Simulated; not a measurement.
## NiO: single-point calculation (part 3 of 3)

Continued. System: NiO (Fm-3m, 4 atoms in the cell). Method: DFT r2SCAN+U, scalar-relativistic, plane waves, PAW, Ueff = 3 eV on Ni atom 1 d; Ueff = 3 eV on Ni atom 3 d, spin-polarised; cutoff 500 eV, 8×8×8 k-mesh, Gaussian smearing of 0.05 eV, collinear spins. The structure derives from an entry of the Crystallography Open Database. It belongs to a series of runs on one base structure; here: random orbitals: harmonics, high filling.

Geometry of the input (Å; fractional positions):
```
0.0000  2.0913  2.0913
4.1826  2.0913  2.0913
4.1826  4.1826  0.0000
Ni 0.0000  0.0000  0.0000
O  0.5000  0.5000  0.0000
Ni -0.0000  0.0000  0.5000
O  0.5000  0.5000  0.5000
```

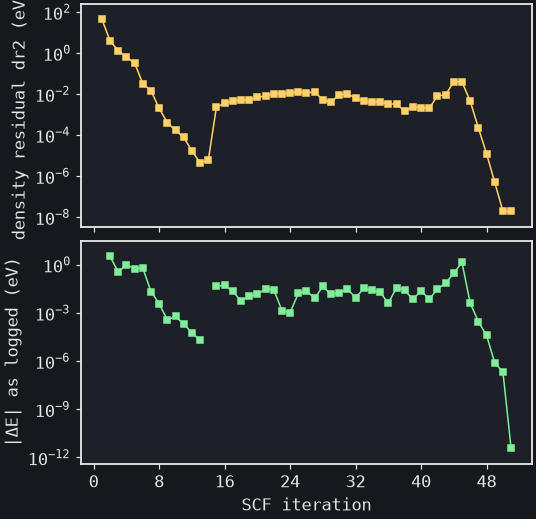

Fig. 1: Convergence of the self-consistent field: density residual dr2 and size of the energy change against the SCF iteration. The residual lingers near 7 × 10⁻³ from about step 16 to 36 before it falls again.

```
SCF converged after 51 iterations
Magnetization: 0.0000 μB (24.0000 up, 24.0000 down)
Absolute magnetization: 3.8357 μB (∫|ρ↑−ρ↓|, with the PAW one-centre terms)
Spin contamination: 1.9975 ħ² per cell (⟨S²⟩ above its minimum at these occupations)
Per-site moments (μB) at R_I (Å): [(1.761960454997523, 0.8626651728749998), (-0.11485097218709821, 0.862665172875), (-1.724472321413886, 0.862665172875), (0.04055706321521046, 0.8626651728749998)]
Free energy (F): -12825.060540 eV
Harris-Foulkes:  -12825.060540 eV  (|F-HF|=2.09e-8)
Internal energy: -12825.060540 eV  (E = F + TS)
E sigma→0 (E₀):  -12825.060540 eV
Fermi energy:    15.225560 eV
--- Per-component energies (eV) ---
  E_band       = -753.206004
  E_kinetic    = 901.505756
  E_local      = -8006.011009  (includes V_loc(G=0)·N_el)
  E_nonlocal   = 1391.447415
  E_hartree    = 3294.379551
  E_xc         = -300.188628
  E_vxc        = -436.762856  (∫ρ·V_xc dr)
  E_hubbard    = 0.639006  (on-site DFT+U / exact-exchange correction)
  E_vhub       = -23.333360  (the Hubbard potential's part of the band-sum identity)
  E_paw        = -3613.405946  (= ΣΔE_a)
  E_vpaw       = -1197.722996  (= ΣTr[D̂ρ^β])
  E_aug_tail   = 0.002137  (compensation charges beyond the density's cutoff)
  E_vtau       = 28.910314  (kinetic-family band-sum trace: ∫τ·v_τ [+ j·A + Jᵃ·Aᵃ] dr)
  E_ewald      = -6492.764802
  E_core_change = -0.664019  (= ΣΔE_core)
  E_smearing   = -0.000000  (= −TS)
  E_closure    = 0.000000  (closes the sum)
  Σ components = -12825.060540   (vs F -12825.060540, Δ=0.00e0)
--- Specified on-site occupations, and those of the state reported ---
  electrons in the specified blocks: 15.6000 specified, 16.4076 found
  site 0 (l=d) ↓: largest change of an orbital's occupation 0.9781; electrons 2.9500 specified, 3.1736 found; spectral distance 0.1306
  site 2 (l=d) ↑: largest change of an orbital's occupation 0.1121; electrons 2.9500 specified, 3.2558 found; spectral distance 0.1642
  site 0 (l=d) ↑: largest change of an orbital's occupation 0.0295; electrons 4.8500 specified, 4.9909 found; spectral distance 0.0631
  site 2 (l=d) ↓: largest change of an orbital's occupation 0.0291; electrons 4.8500 specified, 4.9873 found; spectral distance 0.0615
--- Forces (eV/Å), atoms counted from 1 ---
  atom   1  Ni     0.00000000     0.00000000     0.00000000
  atom   2  O      0.00000000     0.00000000     0.00000000
  atom   3  Ni     0.00000000     0.00000000     0.00000000
  atom   4  O      0.00000000     0.00000000     0.00000000
  max |Σ_I F_I| component: 0.00e0 eV/Å
--- Stress (GPa, compression-positive) ---
       15.654054       0.000000       0.000000
        0.000000       3.247930       0.000000
        0.000000       0.000000      15.519405
  P = ⅓ Tr σ = 11.4738 GPa (114.738 kbar)
--- Band table (eV; the first three rows and the last of 210) ---
  k-point 0 ↑: bands = ["-95.1606", "-91.8077", "-54.0797", "-54.0778", "-53.9905", "-50.8618", "-50.8536", "-50.8347", "-6.6200", "-5.1514", "7.5431", "8.0620", "8.3867", "8.5733", "9.3639", "9.8138", "9.8601", "10.3294", "10.3511", "10.6410", "10.7649", "11.7903", "11.7961", "11.8032", "16.0408", "16.3038", "16.3880", "20.9845", "25.9951", "26.8020", "31.9196", "31.9981"]
  k-point 1 ↑: bands = ["-95.1605", "-91.8076", "-54.0796", "-54.0787", "-53.9914", "-50.8616", "-50.8548", "-50.8358", "-6.4987", "-5.1196", "7.4565", "8.0153", "8.1552", "8.3344", "9.3253", "9.5180", "9.5624", "10.5242", "10.6317", "10.6396", "10.7793", "11.3983", "11.8727", "11.9314", "16.3643", "16.3875", "17.2009", "21.4973", "25.9283", "26.4044", "30.5534", "31.6836"]
  k-point 2 ↑: bands = ["-95.1603", "-91.8073", "-54.0811", "-54.0793", "-53.9935", "-50.8613", "-50.8586", "-50.8375", "-6.1685", "-5.0671", "7.3112", "7.3363", "7.6381", "8.2866", "8.6380", "9.1897", "9.5104", "10.5086", "10.6357", "10.8707", "10.8964", "11.1361", "12.0011", "12.6059", "16.4576", "17.1769", "18.8170", "22.7239", "25.3033", "25.7895", "28.4124", "30.4094"]
  k-point 104 ↓: bands = ["-95.0721", "-91.8204", "-53.9725", "-53.9683", "-53.9634", "-50.9148", "-50.8700", "-50.8595", "-5.4340", "-5.1449", "7.4969", "7.5153", "8.6843", "8.7089", "9.0392", "9.1049", "10.0698", "10.2470", "10.2875", "10.3107", "10.3166", "10.6505", "11.0287", "11.0396", "15.7548", "16.5206", "20.6931", "21.3093", "25.9604", "25.9703", "26.8067", "27.2848"]
Occupation matrices written to [file]
--- Löwdin populations: 4 sites ---
  site symbol       q [e]    m [muB]
     0     Ni     16.6801     1.8185
     1      O      7.1588    -0.1455
     2     Ni     16.7548    -1.7209
     3      O      7.1598     0.0490
  spilling = 0.005134 (of n_electrons = 48.000000)
--- Occupation matrices: 2 shells (run DFT+U table (all-electron-ortho-atomic); ε = 1.25e-2) ---
  Ni0 d_3D: site group Oh (m-3m); on the run's cell D4h (4/mmm)
  Ni0 d_3D up     Tr n = 4.9909  λ = 0.996 0.997 0.999 0.999 1.000  [5× z2 0.20 (T2g 0.60) T2g(0.60)/Eg(0.40)]
  Ni0 d_3D dn     Tr n = 3.1736  λ = 0.043 0.140 0.994 0.998 0.998  [xz 1.00 (T2g 1.00) T2g(1.00)/Eg(1.00) | x2-y2 0.75 (Eg 1.00) Eg(1.00)/B2g(0.75) | 3× yz 0.33 (T2g 0.67) T2g(0.67)/B1g(0.33)]
  specified occupation → Ni0 d_3D up: matrix, ‖Δ‖_F = 0.0631, Tr Δ = -0.1409, displaced = 0.0705, d_λ = 0.0631; orbital distance = 0.0000
  specified occupation → Ni0 d_3D dn: matrix, ‖Δ‖_F = 1.2837, Tr Δ = -0.2236, displaced = 0.9421, d_λ = 0.1306; orbital distance = 1.4142
  Ni2 d_3D: site group Oh (m-3m); on the run's cell D4h (4/mmm)
  Ni2 d_3D up     Tr n = 3.2558  λ = 0.130 0.132 0.998 0.998 0.998  [2× z2 0.50 (Eg 1.00) Eg(1.00)/A1g(0.50) | 3× xz 0.33 (T2g 1.00) T2g(1.00)/Eg(0.67)]
  Ni2 d_3D dn     Tr n = 4.9873  λ = 0.996 0.996 0.997 0.999 0.999  [5× z2 0.20 (T2g 0.60) T2g(0.60)/Eg(0.40)]
  specified occupation → Ni2 d_3D up: matrix, ‖Δ‖_F = 0.1642, Tr Δ = -0.3058, displaced = 0.1529, d_λ = 0.1642; orbital distance = 0.0000
  specified occupation → Ni2 d_3D dn: matrix, ‖Δ‖_F = 0.0615, Tr Δ = -0.1373, displaced = 0.0686, d_λ = 0.0615; orbital distance = 0.0000
  Tr n, λ and their labels are of the run-group-symmetrised matrices; stabiliser: 8 of 64 elements of G0×{1,Θ} (closed), max defect 1.2e-15 at τ = 2.6e-3
```

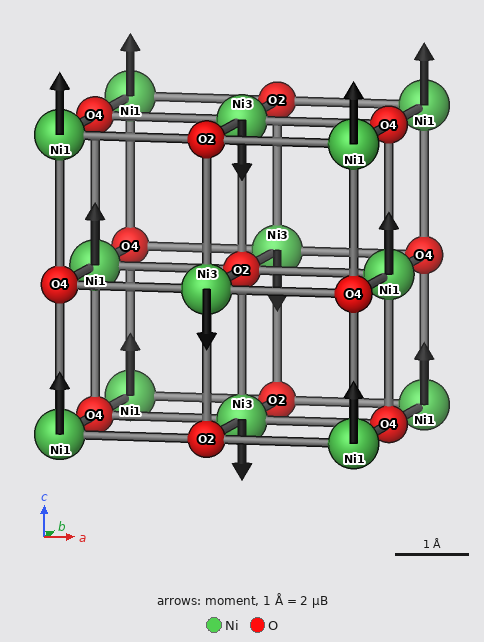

Fig. 2: Magnetic moments of the sites as black arrows (ball-and-stick view of the cell 2 times as large as that of the calculation, set on its symmetry axes, seen slightly off an axis; atoms are numbered from 1 in the order of the input); small moments hardly show. The run is collinear, so the axis drawn is arbitrary. Site moments: Ni1 (1.76 μB); Ni3 (−1.72 μB); O2 (−0.11 μB). They are counted near the atoms and needn't add up to the moment of the cell.

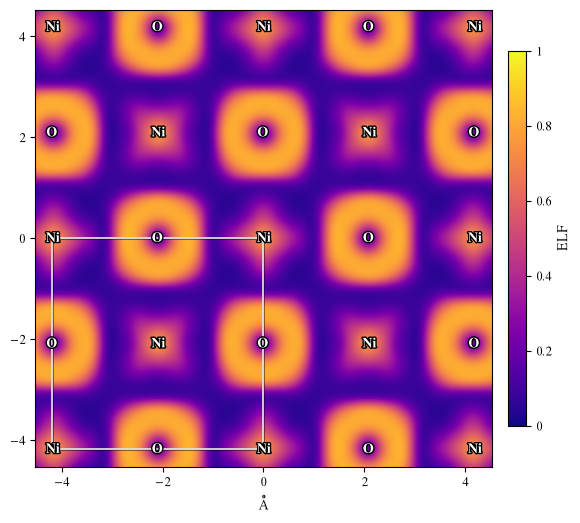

Fig. 3: ELF on the (110) plane of the conventional cell of the magnetic structure. The section cuts through Ni and O sites. Ni–O (2.09 Å): the ELF is about 0.15 at the midpoint. The strong features right at Ni lie inside the PAW spheres (semicore, d or f shells) and say nothing about bonding. The plotted fields are those of the smooth pseudo-waves, so they aren't physical inside the PAW spheres.

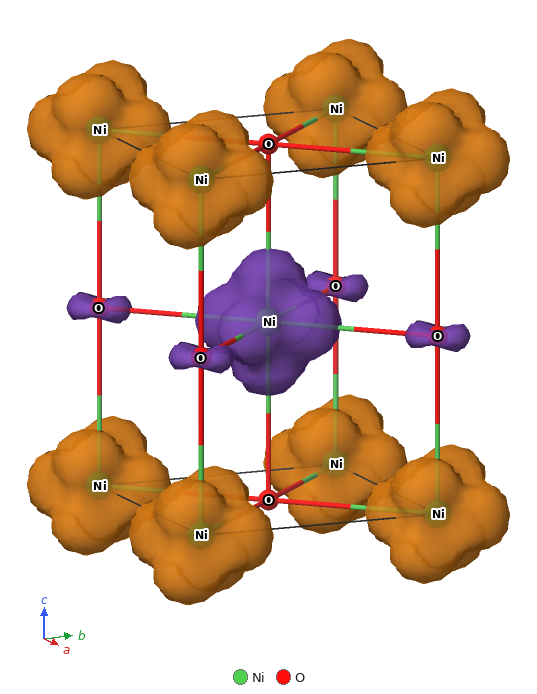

Fig. 4: Isosurfaces of the spin density (up minus down) at +0.2 (orange) and −0.2 e/Å³ (purple), seen slightly off an axis. Sticks mark near contacts. The outline is the cell set on symmetry axes of the magnetic structure. The cell of the calculation (4 atoms) carries 0.0 μB net.

Summary

| quantity | value |
| --- | --- |
| outcome | converged |
| space group (tolerance 0.01 Å) | Fm-3m (225) |
| electrons treated | 48 |
| free energy | −12825.0605 eV |
| Fermi energy | 15.226 eV |
| gap on the k-point mesh | 1.06 eV |
| net moment of the cell | 0.00 μB |
| integrated absolute moment | 3.84 μB |
| pressure | 11.47 GPa |
| largest force (length of the vector) | under 0.001 eV/Å |
| wall time | 99 s (CPU time 6.4 min) |
| peak memory | 1.1 GiB |

Notes

Warnings of the run: the typed occupations were not kept; the occupation matrices lower the symmetry.

Hardware: 4 threads of Arm Neoverse V1. The host was shared with other jobs. The program was a development build.
